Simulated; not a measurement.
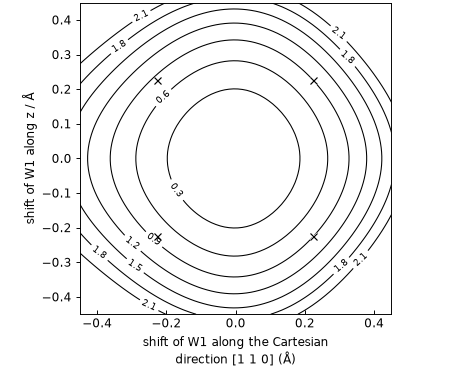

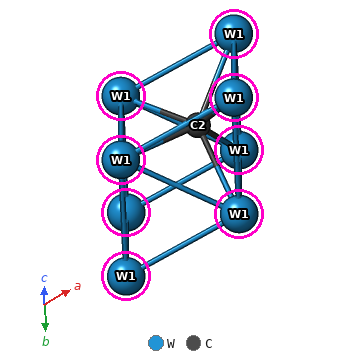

Energy landscape of WC (P-6m2, No. 187; 2 atoms in the cell). 
- Atom W1 is moved over a plane while all other atoms and the cell stay fixed (its periodic images move with it) (x along [1 0 0], y along [1 2 0], z along [0 0 1] of the conventional cell).
- First axis: shift of W1 along the Cartesian direction [1 1 0]. Second axis: shift of W1 along z.
- The scan uses a 5 × 5 grid; 13 points were computed and 8 follow by symmetry. At 4 points there is no value.
- Points are written as (first, second).
- All energies are given in eV per cell relative to the lowest grid point.
- The reference cell is the one listed in the database, not relaxed at this level.
- Level of theory: DFT r2SCAN, scalar-relativistic, plane waves, PAW. Settings: cutoff 500 eV, k-mesh 18×18×16 in the order of the run's cell vectors, gaussian smearing 0.15 eV, no spin polarisation.

The picture shows contour lines labelled in eV (none above 2.1), crosses at grid points without a value. Between grid points the surface is interpolated. The second picture is the structure at the lowest point

**What does the map say about the system?**

The lowest grid point is at (0.000 Å, 0.000 Å). No other kind of well shows on this grid. The highest grid point, (0.450 Å, −0.450 Å), lies 4.70 eV above the lowest. Near the minimum the curvatures are about 14 and 17 eV/Å² along the soft and the stiff direction.

The values on the grid:

```tsv
second ↓, first →	−0.450	−0.225	0.000	0.225	0.450
0.450	3.50	2.20	1.65	2.35	4.70
0.225	1.85	–	0.38	–	2.45
0.000	1.31	0.38	0.00	0.43	1.71
−0.225	1.85	–	0.38	–	2.45
−0.450	3.50	2.20	1.65	2.35	4.70
```
